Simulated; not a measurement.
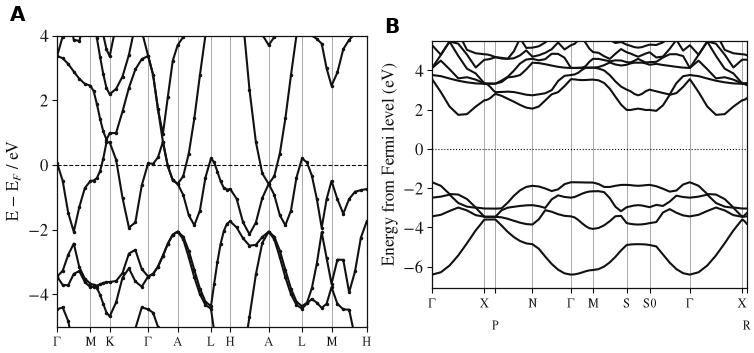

Two computed band structures (energies from the Fermi level, put mid-gap where there is a gap).

> Match each plot to its system.
1. WC, space group P-6m2 (No. 187), 2 atoms in the cell; r2SCAN, the program
2. K₂MgH₄, space group I4/mmm, 7 atoms in the cell, a database entry, rescaled; PBE, the program

A is 1 (WC: metal, path Γ–M–K–Γ–A–L–H–A–L–M–H); B is 2 (K₂MgH₄: gap 3.4 eV, path Γ–X–P–N–Γ–M–S–S0–Γ–X–R).

Timing: of two timed runs behind this (inputs of 2 to 7 atoms), the shorter needed 22 s of wall time and the longer 77 s, on one thread (processor not recorded). The program was a development build.
